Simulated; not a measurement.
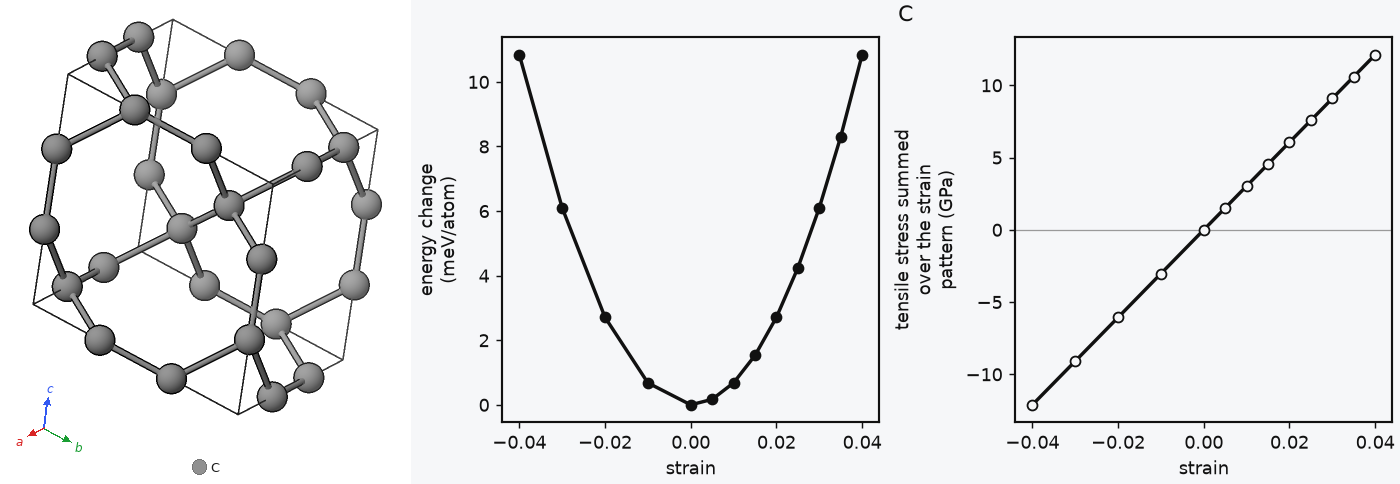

The figure shows the energy change and tensile stress summed over the strain pattern against strain for C, space group Im-3m (No. 229). The cell is drawn beside the plot.

Structure:
```yaml
crystal:
  lattice:
    - [-2.42911, 2.42911, 2.42911]
    - [2.42911, -2.42911, 2.42911]
    - [2.42911, 2.42911, -2.42911]
  atoms:
    - { symbol: C, position: [0.32546, 0.00000, 0.00000] }
    - { symbol: C, position: [0.67454, 0.67454, 0.67454] }
    - { symbol: C, position: [0.00000, 0.32546, 0.00000] }
    - { symbol: C, position: [0.00000, 0.00000, 0.32546] }
    - { symbol: C, position: [0.00000, 0.67454, 0.00000] }
    - { symbol: C, position: [0.32546, 0.32546, 0.32546] }
    - { symbol: C, position: [0.67454, 0.00000, 0.00000] }
    - { symbol: C, position: [0.00000, 0.00000, 0.67454] }
```

Calculation: homogeneous strain of a crystal along one Voigt pattern with engineering shear, fractional coordinates fixed, by plane-wave density functional theory with PAW datasets, free energies less that of the undisturbed cell; scalar-relativistic. Level: r2SCAN, no spin polarisation.

wave cutoff 500 eV; k mesh 8×8×8; occupations Gaussian; smearing width 0.05 eV; k shift (0, 0, 0) (mesh steps); start relaxed; strain pattern (0, 0, 0, 1, 0, 0) (xx yy zz yz xz xy with engineering shear).

The points at strain −0.03, −0.01, 0.02 and 0.04 follow from computed ones by symmetry.

At which strain is the energy change least?

The lowest computed point is at strain 0.000 (0.00 meV/atom), and no other minimum shows.

What does the tensile stress summed over the strain pattern do across the range?

It rises from −12.1 GPa at strain −0.040 to 12.1 GPa at 0.040, and changes sign near 0.000.

Which elastic constant follows from the slope of the stress, and how large is it?

The slope of stress against strain at the start, which at zero pressure is the clamped-ion constant C44, is 303 GPa.

Cost: 9 of the runs behind this (r2SCAN single point; inputs of 8 atoms) took 2.4 to 10 s of wall time each (median 7.7 s), on 2 threads of Arm Neoverse V2. Launch command: `dft run input.yaml --threads 2 --pin off --max-ram 5120MiB --backend cpu --events-out ev --progress --plain --runs-dir out`. The hosts were shared, so the times are rough. The program was a development build.
